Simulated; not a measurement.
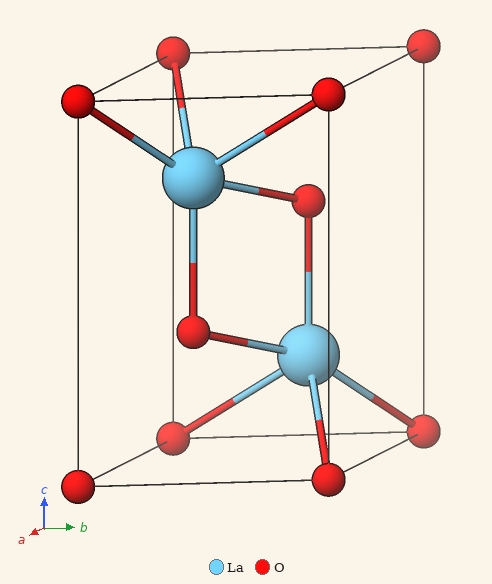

A ball-and-stick picture of a crystal structure, seen slightly off an axis. The wireframe shows the conventional unit cell.

The lattice constants are a = 3.94 Å, b = 3.94 Å, c = 6.13 Å, α = 90.00°, β = 90.00°, γ = 120.00°.

Connected in the drawing: La–O up to 2.98 Å (cut-off distances).

### Work out the formula from the picture.

La$_{2}$O$_{3}$. The cell holds 2 La, 3 O, counting shared atoms by their share.

### What space-group symmetry does the structure have?

P-3m1 (No. 164), with La on 2d, O on 2d and O on 1a.

### What kind of network do the bonds form?

The bonds build a three-dimensional framework.

Provenance: a structure listed in the Materials Project. Earlier steps of the study may have refined or changed the cell and positions. The program was used for an electronic-structure calculation on it.

Time and hardware: the r2SCAN single point behind this (5 atoms in its input) took 9.5 s of wall time on 2 threads of AMD EPYC 7R13 (Zen 3), with a peak memory of 0.84 GiB. The host was shared, so the time is rough. The program was a development build.
